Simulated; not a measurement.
System: SrTl, space group Pm-3m (No. 221).

Starting cell:
```xyz
2
Lattice="4.0320 0.0000 0.0000 0.0000 4.0320 0.0000 0.0000 0.0000 4.0320" Properties=species:S:1:pos:R:3 pbc="T T T"
Sr    0.0000    0.0000    0.0000
Tl    2.0160    2.0160    2.0160
```

How it was computed, with an electronic-structure code: all atoms of one element of a crystal moved along a line, all else fixed, by plane-wave density functional theory with PAW datasets, free energies less that of the undisturbed cell, pressure positive in compression; scalar-relativistic. Level: PBEsol, no spin polarisation.

```json
{"setting": "wave cutoff", "value": "420 eV"}
{"setting": "k mesh", "value": "12×12×12"}
{"setting": "occupations", "value": "Gaussian"}
{"setting": "smearing width", "value": "0.15 eV"}
{"setting": "k shift", "value": "(0, 0, 0) (mesh steps)"}
{"setting": "start", "value": "as given"}
{"setting": "moved element", "value": "Sr"}
{"setting": "direction", "value": "(-1, 0, 0) (Cartesian unit vector)"}
```

The points at displacement −0.375, −0.125, 0.25 and 0.5 follow from computed ones by symmetry.

Predict the energy change, force along the direction (sum over moved atoms) and pressure against displacement. The displacement takes the values −0.5000, −0.3750, −0.2500, −0.1250, 0.0000, 0.0625, 0.1250, 0.1875, 0.2500, 0.3125, 0.3750, 0.4375, 0.5000 Å.

The energy rises on both sides of the starting structure, which is therefore a minimum along this path. The energy change is 0.2355 eV/cell at displacement −0.5000 Å and 0.2355 eV/cell at 0.5000 Å; the lowest computed point is at displacement 0.0000 Å (0.0000 eV/cell), and no other minimum shows. The force along the direction (sum over moved atoms) falls from 0.93 eV/Å at displacement −0.5000 Å to −0.93 eV/Å at 0.5000 Å, and changes sign near 0.00 Å. The pressure goes from 1.406 GPa at displacement −0.5000 Å to 1.406 GPa at 0.5000 Å, not monotonically, with a low of −0.323 GPa at 0.0000 Å, and changes sign near −0.21 Å and 0.21 Å.

```csv
displacement (Å),energy change (eV/cell),force along the direction (sum over moved atoms) (eV/Å),pressure (GPa)
-0.5000,0.2355,0.93,1.406
-0.3750,0.1334,0.71,0.661
-0.2500,0.0596,0.47,0.114
-0.1250,0.0149,0.24,-0.214
0.0000,0.0000,0.00,-0.323
0.0625,0.0037,-0.12,-0.295
0.1250,0.0149,-0.24,-0.214
0.1875,0.0335,-0.36,-0.078
0.2500,0.0596,-0.47,0.114
0.3125,0.0929,-0.59,0.361
0.3750,0.1334,-0.71,0.661
0.4375,0.1810,-0.82,1.010
0.5000,0.2355,-0.93,1.406
```

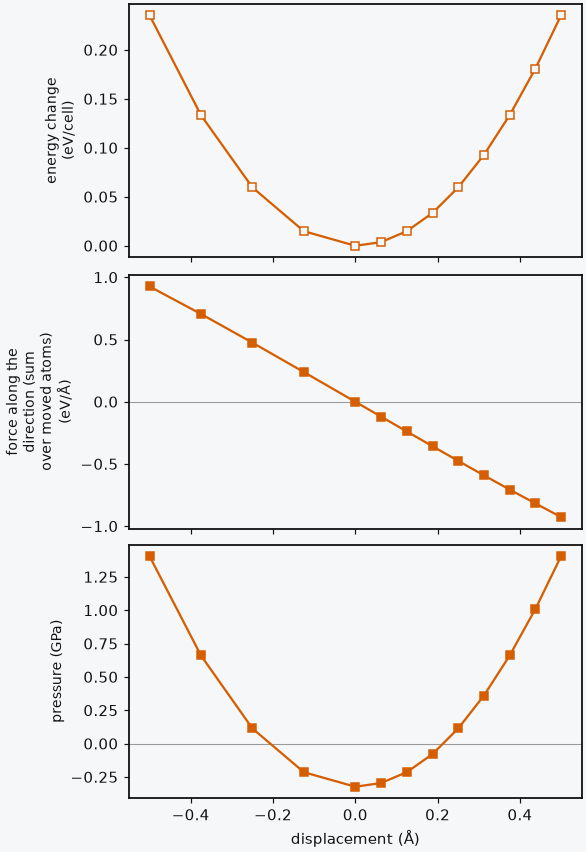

Caveats: reference crystal is not relaxed.

Timing: 9 of the runs behind this (PBEsol single point; inputs of 2 atoms) took 7.2 to 28 s of wall time each (median 20 s), on one thread of Arm Neoverse V1. Launch command: `dft run input.yaml --threads 1 --pin off --max-ram 2560MiB --backend cpu --events-out ev --progress --plain --runs-dir out`. The hosts were shared, so the times are rough. The program was a development build.
